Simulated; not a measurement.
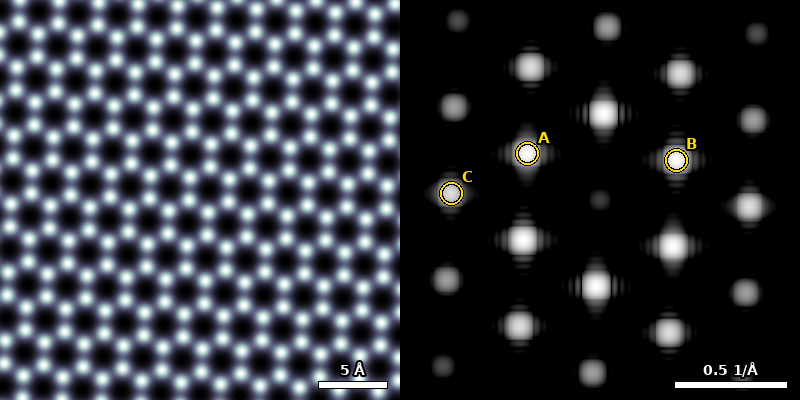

iDPC-like image of a crystal. Simulated as the projected potential of neutral atoms (B = 0.5 Å²) blurred by a 0.93 Å probe, the thin-sample limit of integrated differential phase contrast.

The right panel is the modulus of the image's Fourier transform on a logarithmic scale.

### Which lattice spacings do the marked spots stand for, and what angle do A and B enclose?

A: 2.6 Å, B: 2.6 Å, C: 1.5 Å; A and B enclose about 120°.

The crystal is Cd (P6_3/mmc, No. 194) along [001]; the spots are (-1 1 0), (100) and (-2 1 0). Atomic positions: the end point of a relaxation with the program, DFT r2SCAN, scalar-relativistic, plane waves, PAW.

Timing: the r2SCAN cell relaxation behind this (2 atoms in its input) took 2.1 min of wall time on one thread (processor not recorded). The program was a development build.
